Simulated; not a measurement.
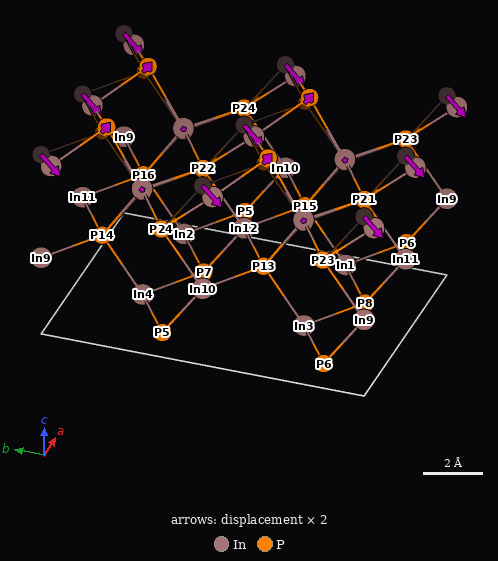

A constrained relaxation of a slab of composition InP (cut from the F-43m phase). The starting structure is drawn faded, the final one solid; purple arrows show the displacements, magnified 2 times.

The picture is a ball-and-stick view of the cell of the calculation, outlined in the plane, without the vacuum (origin shifted), seen from a free direction.

Case: clean slab, lower planes held. The slab is the (1 1 0) face of InP. 16 atoms are held fixed.

The calculation used DFT PBE+D3(BJ), scalar-relativistic, plane waves, PAW.

Input file:
```yaml
crystal:
  lattice:
    - [8.3347933365, 0.0, 0.0]
    - [0.0, 11.787177776, 0.0]
    - [0.0, 0.0, 22.2510950024]
  atoms:
    - { symbol: In, position: [0.25, 0.75, 0.3595328679] }
    - { symbol: In, position: [0.25, 0.25, 0.3595328679] }
    - { symbol: In, position: [0.75, 0.75, 0.3595328679] }
    - { symbol: In, position: [0.75, 0.25, 0.3595328679] }
    - { symbol: P, position: [0.5, 0.125, 0.3595328679] }
    - { symbol: P, position: [0.5, 0.625, 0.3595328679] }
    - { symbol: P, position: [0.0, 0.125, 0.3595328679] }
    - { symbol: P, position: [0.0, 0.625, 0.3595328679] }
    - { symbol: In, position: [0.5, 0.5, 0.4531776226] }
    - { symbol: In, position: [0.5, 0.0, 0.4531776226] }
    - { symbol: In, position: [0.0, 0.5, 0.4531776226] }
    - { symbol: In, position: [0.0, 0.0, 0.4531776226] }
    - { symbol: P, position: [0.75, 0.875, 0.4531776226] }
    - { symbol: P, position: [0.75, 0.375, 0.4531776226] }
    - { symbol: P, position: [0.25, 0.875, 0.4531776226] }
    - { symbol: P, position: [0.25, 0.375, 0.4531776226] }
    - { symbol: In, position: [0.75, 0.25, 0.5468223774] }
    - { symbol: In, position: [0.75, 0.75, 0.5468223774] }
    - { symbol: In, position: [0.25, 0.25, 0.5468223774] }
    - { symbol: In, position: [0.25, 0.75, 0.5468223774] }
    - { symbol: P, position: [0.0, 0.625, 0.5468223774] }
    - { symbol: P, position: [0.0, 0.125, 0.5468223774] }
    - { symbol: P, position: [0.5, 0.625, 0.5468223774] }
    - { symbol: P, position: [0.5, 0.125, 0.5468223774] }
    - { symbol: In, position: [0.0, 0.0, 0.6404671321] }
    - { symbol: In, position: [0.0, 0.5, 0.6404671321] }
    - { symbol: In, position: [0.5, 0.0, 0.6404671321] }
    - { symbol: In, position: [0.5, 0.5, 0.6404671321] }
    - { symbol: P, position: [0.25, 0.375, 0.6404671321] }
    - { symbol: P, position: [0.25, 0.875, 0.6404671321] }
    - { symbol: P, position: [0.75, 0.375, 0.6404671321] }
    - { symbol: P, position: [0.75, 0.875, 0.6404671321] }
basis:
  ecutwfc: 420
kpoints:
  mp_grid: { grid: [2, 2, 1] }
hamiltonian:
  xc: pbe
  dispersion: d3bj
scf:
  occupations: { method: gaussian, width: 0.05 }
output:
  forces: true
  eigenvalues: true
  write_density: true
  write_potential: true
  elf: true
  volumetric_format: npy
relax:
  adjacent_minimum: "off"
  f_tol: 0.03
  max_steps: 70
  constraints: [{ sites: [0, 1, 2, 3, 4, 5, 6, 7, 8, 9, 10, 11, 12, 13, 14, 15] }]
efield:
  axis: 3
  dipole_correction: true
  ramp_width: 0.04
```

Run as
```bash
dft run input.yaml --threads 4 --pin off --max-ram 10240MiB --backend cpu --events-out ev --progress --plain --runs-dir out
```

Question: Which element moves most?

Answer: Indium: up to 0.52 Å, against 0.30 Å for phosphorus.

Question: What happened in the run?

Answer: After 4 geometry steps the energy has fallen by 1.963 eV per cell of the calculation. The largest force component left free by the constraints goes from 1 to 0.013 eV/Å. The largest moves, 0.52 Å, are those of In25, In26, In27 and In28. In26 goes at 44° to the normal (−c side). By element the largest moves are In 0.52 Å, P 0.30 Å. The lattice vectors keep their values. Among the contacts that change: P13–In18 2.552 → 2.627 Å, In10–P24 2.552 → 2.581 Å, In25–P30 2.552 → 2.523 Å, In17–P31 2.552 → 2.573 Å. Among the angles between lasting bonds that change: In19–P29–In26 109.5° → 92.2°, P24–In27–P30 109.5° → 122.8°, In10–P24–In27 109.5° → 96.6°.

Timing: a run of the PBE+D3(BJ) relaxation behind this (32 atoms in its input) needed 3.4 min of wall time on 4 threads of Arm Neoverse V1, with a peak memory of 7.1 GiB. The host was shared, and the program was a development build.
